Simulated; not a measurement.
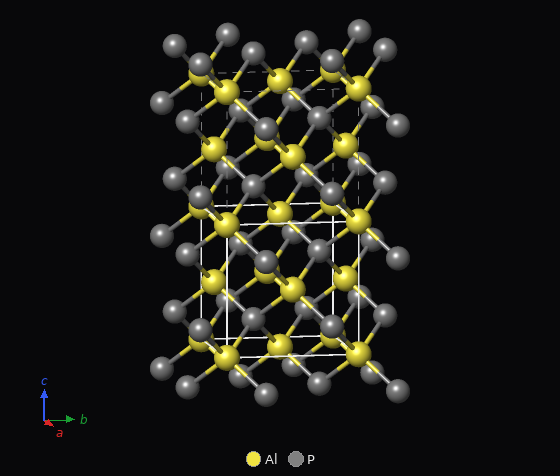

System AlP (space group F-43m, No. 216); source of the atomic positions: the input geometry of an electronic-structure calculation (not necessarily at equilibrium).

Bonds are taken as Al–P below 2.7 Å; no other contact counts. Atoms with one bond or none are removed and atoms with two bonds are replaced by edges, until no such atom is left.

**What kind of net remains, and which atoms are its nodes?**

A uninodal 4-connected, three-periodic net: Al and P are 4-connected nodes.

**Which named net is it?**

It is the dia net, known from diamond, zinc blende and cristobalite.

**Is the net interpenetrated?**

It is a single net, without interpenetration.

**How many nodes does the smallest cycle have?**

Six.

The simplified net, drawn on the atoms' positions. Nodes are coloured by element. Edges to nodes outside the piece are drawn as stubs.

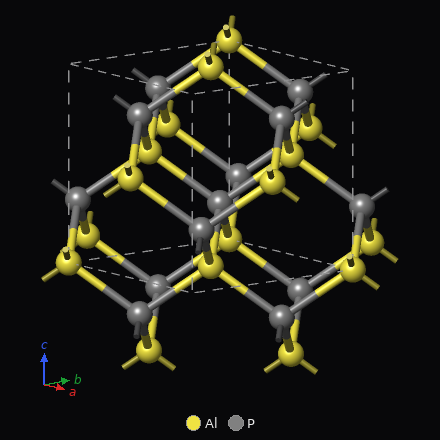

Run time: a run of the PBE single point behind this (32 atoms in its input) took 3.9 s of wall time on 4 threads of Arm Neoverse V1, with a peak memory of 0.92 GiB. The host was shared, and the program was a development build.
